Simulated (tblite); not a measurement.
# BiF₃: single-point calculation

BiF₃ (Fm-3m, 4 atoms in the cell), computed with GFN1-xTB tight binding on a periodic cluster of cells at the zone centre (tblite 0.8.0).

The structure derives from an entry of the Crystallography Open Database. The geometry comes from this level: r2scan-rvv10 (a point of a series of volumes). It belongs to a series of runs on one base structure; here: volume -12%.

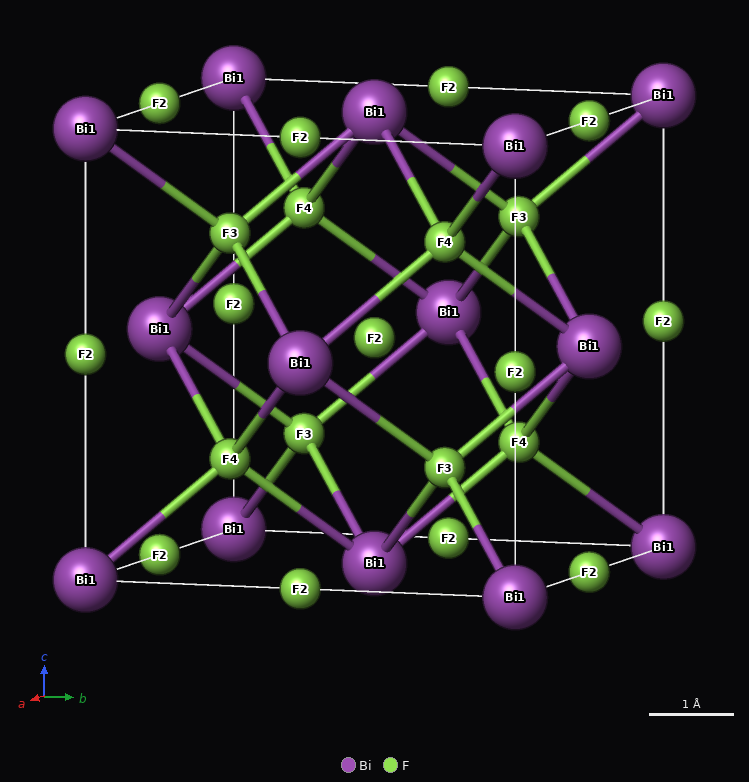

**Figure 1.** The input geometry (ball-and-stick view of the cell 4 times as large as that of the calculation, set on its symmetry axes, seen slightly off an axis; atoms are numbered from 1 in the order of the input).

Input:
```python
import json
from ase import Atoms
from ase.build import make_supercell
from ase.units import Bohr, GPa, Hartree
from tblite.interface import Calculator

atoms = Atoms(['Bi', 'F', 'F', 'F'],
              cell=[[0.0, 2.72436359, 2.72436359], [2.72436359, 0.0, 2.72436359], [2.72436359, 2.72436359, 0.0]],
              scaled_positions=[[0.0, 0.0, 0.0], [0.5, 0.5, 0.5], [0.25, 0.25, 0.25], [0.75, 0.75, 0.75]],
              pbc=True)
cluster = make_supercell(atoms, [[-2, 2, 2], [2, -2, 2], [2, 2, -2]])
calc = Calculator('GFN1-xTB', cluster.numbers, cluster.positions / Bohr, lattice=cluster.cell[:] / Bohr, periodic=cluster.pbc)
calc.set('temperature', 0.02 / Hartree)
calc.set('max-iter', 150)
res = calc.singlepoint()
levels = res.get('orbital-energies') * Hartree
nv = round(res.get('orbital-occupations').sum() / 2)
cells = len(cluster) // len(atoms)
out = {'energy_per_cell': res.get('energy') * Hartree / cells, 'homo': levels[nv - 1], 'lumo': levels[nv],
       'stress': (-res.get('virial') * Hartree / cluster.get_volume() / GPa).tolist(), 'charges': res.get('charges')[:len(atoms)].tolist(), 'electrons': 2 * nv / cells}
json.dump(out, open('results.json', 'w'))
for key, value in out.items():
    print(key, value)
```

Command:
```bash
python run.py
```

The program's output:
```
------------------------------------------------------------
  cycle        total energy    energy error   density error
------------------------------------------------------------
      1     -534.1779144209  -5.3350195E+02   1.1288580E+00
      2     -564.5008085504  -3.0322894E+01   1.7994414E-01
      3     -565.0571956101  -5.5638706E-01   1.4784044E-01
      4     -564.6650709899   3.9212462E-01   1.6266876E-01
      5     -556.9793984059   7.6856726E+00   5.1320370E-01
      6     -565.6044448309  -8.6250464E+00   1.6475712E-02
      7     -565.6135056836  -9.0608528E-03   4.6479135E-03
      8     -565.6141694196  -6.6373596E-04   1.3021227E-03
      9     -565.6142233154  -5.3895809E-05   2.2908062E-04
     10     -565.6142248715  -1.5561253E-06   8.9973825E-05
     11     -565.6142249595  -8.7968829E-08   8.0021470E-05
     12     -565.6142251628  -2.0332982E-07   9.3711965E-06
------------------------------------------------------------

 total:                                   2.898 sec
energy_per_cell -480.9733444306095
homo -16.11270154602808
lumo -12.25005424979658
stress [[10.868265361128636, -7.984461841734461e-06, -7.984461831375285e-06], [-7.984461841718144e-06, 10.868265361128461, -7.98446181031515e-06], [-7.984461831586994e-06, -7.984461810546525e-06, 10.868265361128708]]
charges [1.040550230411097, -0.49317087024471684, -0.27368898326510727, -0.27368229539128697]
electrons 26.0
```

Results in brief:

```json
{"quantity": "outcome", "value": "converged"}
{"quantity": "space group (tolerance 0.01 Å)", "value": "Fm-3m (225)"}
{"quantity": "electrons treated", "value": "26"}
{"quantity": "total energy", "value": "−480.9733 eV"}
{"quantity": "band gap", "value": "3.86 eV"}
{"quantity": "pressure", "value": "10.87 GPa"}
{"quantity": "hardware", "value": "1 thread of Arm Neoverse V1, 24 GiB of memory available, shared host"}
{"quantity": "wall time", "value": "3.5 s"}
{"quantity": "peak memory", "value": "0.13 GiB"}
```
